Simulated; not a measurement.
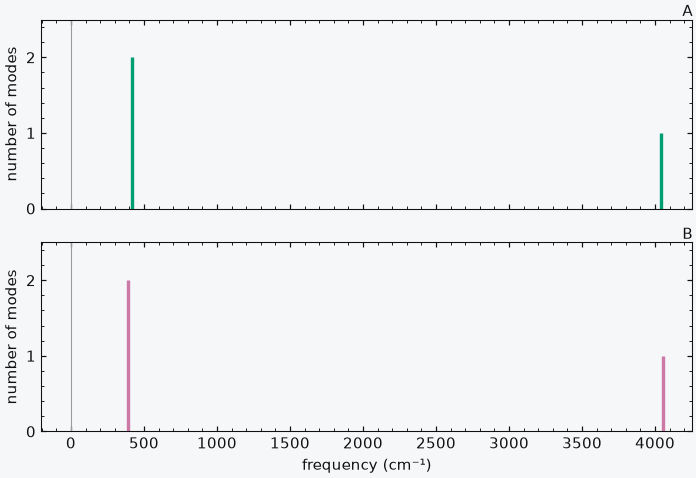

The figure compares two calculations of the zone-centre optical phonon frequencies (the three acoustic modes are left out). The first is for H, space group I4/mmm (No. 139).

Cell as given: a = 2.067 Å, b = 2.067 Å, c = 2.067 Å, α = 120.44°, β = 120.44°, γ = 89.24°; 2 atoms.

How it was computed, with an electronic-structure code: infrared-active and silent optical phonons at the zone centre of an insulator with atoms at rest in the given cell, intensity summed over the level, zero macroscopic field, imaginary frequencies are negative; PAW. Level: LDA, no spin polarisation.

wave cutoff 420 eV; k mesh 12×12×12; occupations fixed; pressure 40 GPa.

In the second, the cell is expanded by 9.3 % in volume, to 3.39 Å³/atom, with shape and atoms relaxed (pressure 30 GPa against 40).

Question: Which of A and B is the second calculation, and what did the change do?

Answer: B. The highest mode hardly changes (4043.0 and 4052.8 cm⁻¹) and the lowest optical mode falls from 419.1 to 391.7 cm⁻¹ (−6.5 %). The shift of the highest mode amounts to a Grüneisen parameter of −0.03.

For both, limits of the calculation: response not fully shown to be converged on the k mesh.

Of two timed runs behind this (LDA phonon), the shorter took 9 s of wall time and the longer 15 s, on one thread (processor not recorded). The program was a development build.
